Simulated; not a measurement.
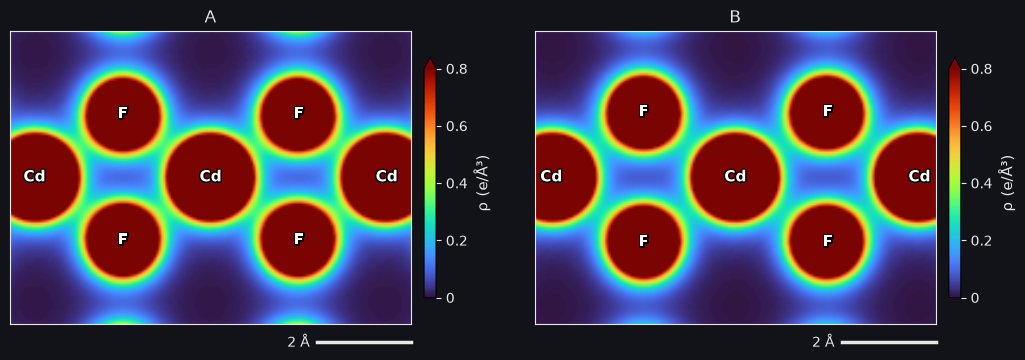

CdF₂. The valence electron density of two cells that differ in size and shape, on the (101̄) plane of each (indices in the axes of the calculation cell), at one length scale and on one colour scale: B has 14.2 Å³ an atom and A 12.6.

Theory: DFT PBE, scalar-relativistic, plane waves, PAW.

The density is the valence pseudo-density of a PAW calculation; it isn't the true density close to the nuclei.

The larger cell:

```yaml
crystal:
  lattice:
    - [0.00000, 2.77482, 2.77482]
    - [2.77482, 0.00000, 2.77482]
    - [2.77482, 2.77482, 0.00000]
  atoms:
    - { symbol: Cd, position: [0.00000, 0.00000, 0.00000] }
    - { symbol: F, position: [0.25000, 0.25000, 0.25000] }
    - { symbol: F, position: [0.75000, 0.75000, 0.75000] }
```

The smaller cell: a = 3.753 Å, b = 3.753 Å, c = 3.810 Å, α = 59.50°, β = 59.50°, γ = 61.00°.

What changes from the larger cell to the smaller?

From the larger cell to the smaller, the shortest Cd–F contact goes from 2.40 to 2.31 Å, and the density at its midpoint from 0.27 to 0.34 e/Å³; the pressure goes from −3.2 to 9 GPa; the Kohn–Sham gap goes from 2.8 eV to 3.2 eV.

Time and hardware: of two timed runs behind this (PBE single point; inputs of 3 atoms), the shorter took 2 s of wall time and the longer 3.2 s, on one thread of Arm Neoverse V1. Launch command: `dft run input.yaml --threads 1 --pin off --max-ram 2560MiB --backend cpu --events-out ev --progress --plain --runs-dir out`. The hosts were shared with other jobs. The program was a development build.
